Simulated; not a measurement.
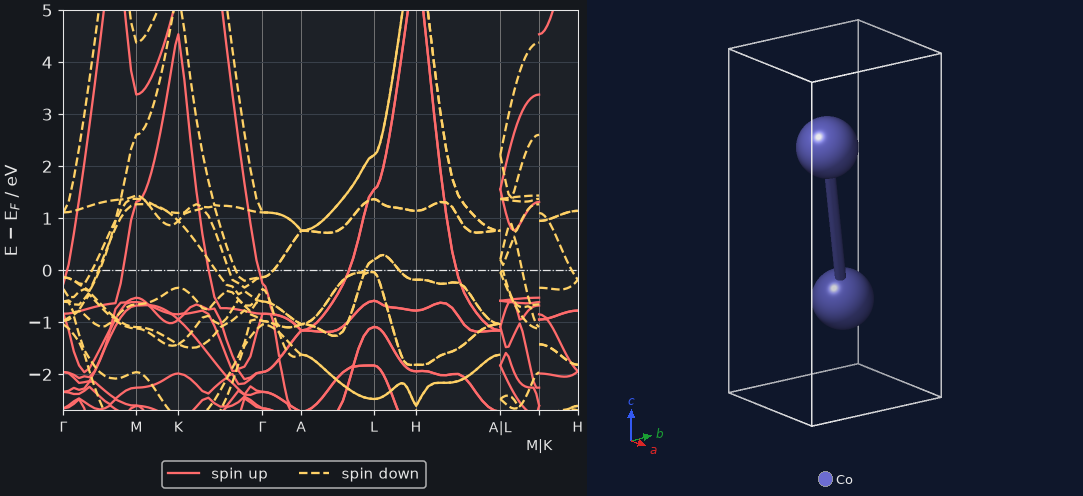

Band structure, beside the structure. Energies are counted from the Fermi level.

The material is hcp Co, space group P6_3/mmc, 2 atoms in the cell; a = 2.472 Å, c = 4.021 Å (hexagonal axes).

revPBE, built-in PAW, collinear spin, ferromagnetic start, no spin-orbit coupling, 12×12×7 k mesh, 420 eV cutoff, Fermi-Dirac smearing of 0.05 eV.

**Is there a gap at the Fermi level?**

A metal: bands cross the Fermi level along this path.

**Which levels at M lie nearest to the Fermi level?**

At M the nearest levels lie 0.53 eV below and 1.27 eV above the Fermi level.

The run ends ferromagnetic, with 3.23 μB a cell. The PAW data sets were made with another functional. The cell is at 9 GPa in this functional. Bands are joined in order of energy, so crossings between the computed points show as kinks or gaps.

Cost: the revPBE band structure behind this (2 atoms in its input) took 7 s of wall time on 2 threads of Intel Xeon at 2.7 GHz, with a peak memory of 0.38 GiB. The host was shared, and the program was a development build.
